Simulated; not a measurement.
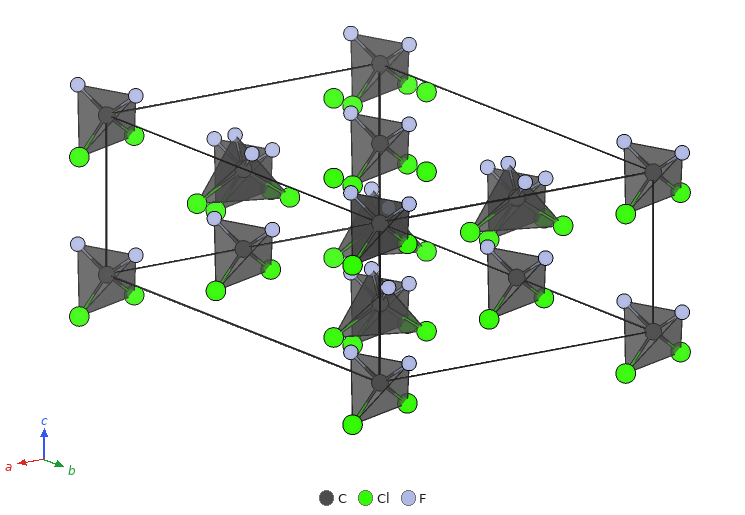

Drawn in the polyhedral manner and seen along [111]. The edges of the drawn cell (a repeat of the simulation cell) are marked. Some neighbours outside the box are added.

The box has a = 10.11 Å, b = 14.69 Å, c = 5.05 Å, α = 89.99°, β = 90.00°, γ = 90.00°.

Bonds shown: C–Cl up to 2.06 Å, C–F up to 1.54 Å (cut-off distances).

The composition is CCl2F2.

Q: What are the neighbours of Cl?

A: One C at about 1.8 Å.

Q: Which atoms are bonded to F?

A: One C at about 1.3 Å.

Q: What is the topology of the bonding, in broad terms?

A: The bonds build separate CCl2F2 groups.

Origin of the cell: a structure listed in the Materials Project. Earlier steps of the study, as a rule a relaxation of our own, may have changed the cell and positions, so they can lie some per cent off the listed ones. An electronic-structure calculation with the program was run on it.

The r2SCAN+rVV10 single point behind this (10 atoms in its input) needed 49 s of wall time on 4 threads of Arm Neoverse V1, with a peak memory of 1.2 GiB. The host was shared, and the program was a development build.
